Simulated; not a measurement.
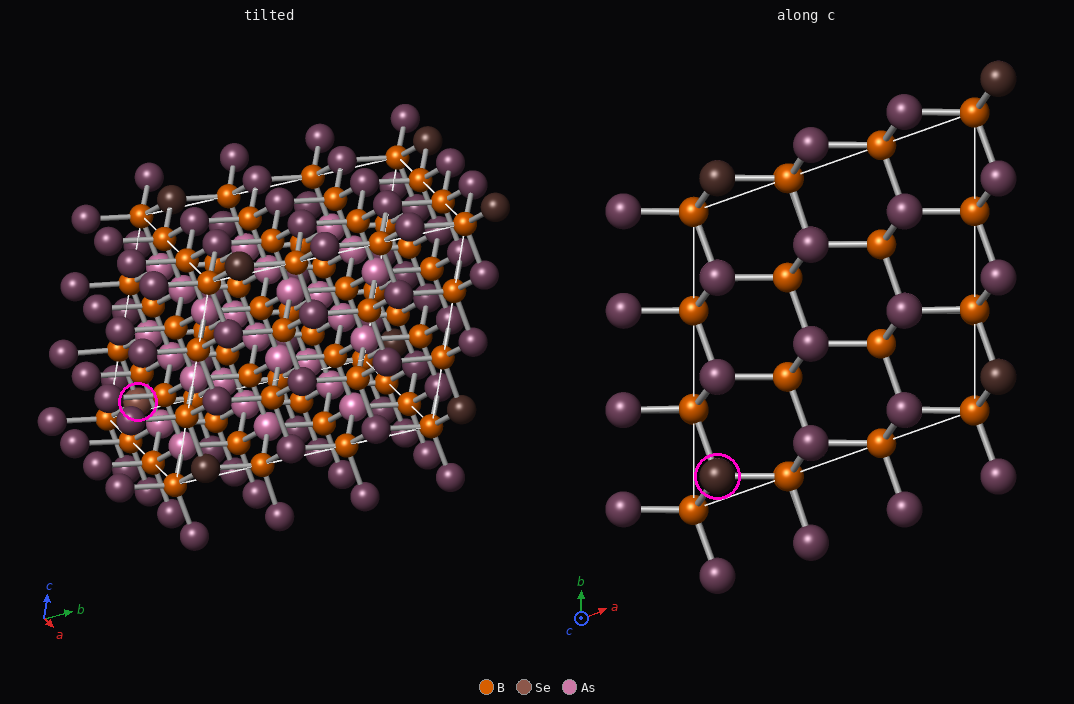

Drawn in the ball-and-stick manner and seen slightly off an axis and along the c axis. The edges of the simulation cell are marked. Every bond is drawn to its end, so some atoms lie outside the box, in fainter colours.

The cell is given by a = 10.134 Å, b = 10.134 Å, c = 10.134 Å, α = 60.00°, β = 60.00°, γ = 60.00°.

Bonding distances used: As–B up to 2.35 Å, B–Se up to 2.37 Å (cut-off distances).

The composition is B27As26Se.

### To which lattice type does it belong?

Face-centred cubic.

### What is As bonded to?

Each As has four B in a tetrahedral arrangement at about 2.1 Å.

### How do the bonded atoms link up through the crystal?

The bonds build a three-dimensional framework.

### Coordination numbers?

Taking the drawn bonds, one finds coordination numbers of B 4.

The structure comes from a structure as deposited in the Crystallography Open Database, repeated into a supercell with a point defect put in. The atoms were relaxed in a fixed cell with DFT, PBE, plane-wave PAW, scalar-relativistic.

The run behind this (54 atoms in its input) took 78 s (wall time) on 4 threads of Intel Xeon Platinum 8375C (Ice Lake), with a peak memory of 4.7 GiB. The host was shared with other jobs. The program was a development build.
